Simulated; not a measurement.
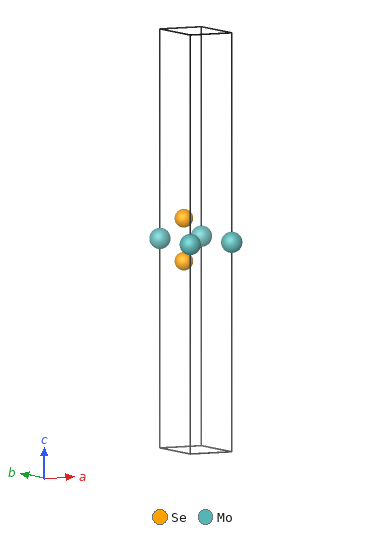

The image is a spheres-only drawing of a crystal, viewed from the side at a slight tilt. Atoms at the boundary of the simulation cell (the box) are drawn once for each face, edge or corner they touch.

```xyz
3
Lattice="3.2822 0.0000 0.0000 -1.6411 2.8425 0.0000 0.0000 0.0000 32.6832" Properties=species:S:1:pos:R:3 pbc="T T T"
Se    0.0000    1.8950   14.6665
Mo    3.2822    0.0000   16.3416
Se    0.0000    1.8950   18.0167
```

Setup: unnamed code, DFT PBE+D3(BJ), scalar-relativistic, plane waves, PAW; an energy cutoff of 420 eV, the zone sampled with 12×12×1 points, Gaussian smearing of 0.02 eV, no spin polarisation.

### What are the atomic charges by Bader's partition?

Mo +0.97 e; Se -0.49 e.

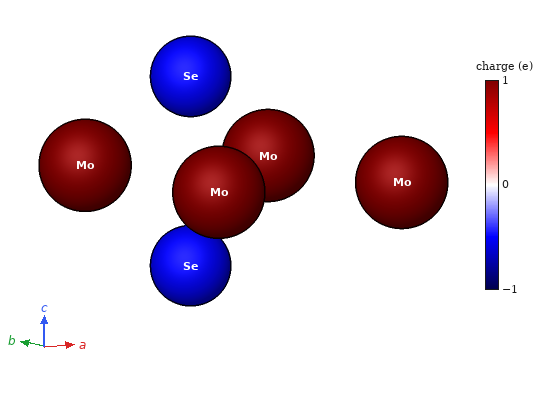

The atoms coloured by those charges.

The structure comes from a structure as deposited in the Crystallography Open Database, from which a slab or single sheet was cut. Earlier steps of the study, as a rule a relaxation of our own, may have changed the cell and positions, so they can lie some per cent off the listed ones. An electronic-structure calculation with the program was run on it.

Timing: the PBE+D3(BJ) single point behind this (3 atoms in its input) took 19 s (wall time) on 2 threads of AMD EPYC 9R45 (Zen 5), with a peak memory of 0.81 GiB. Command: `dft run input.yaml --threads 2 --pin off --max-ram 5120MiB --backend cpu --events-out ev --progress --plain --runs-dir out`. The host was shared, so the time is rough. The program was a development build.
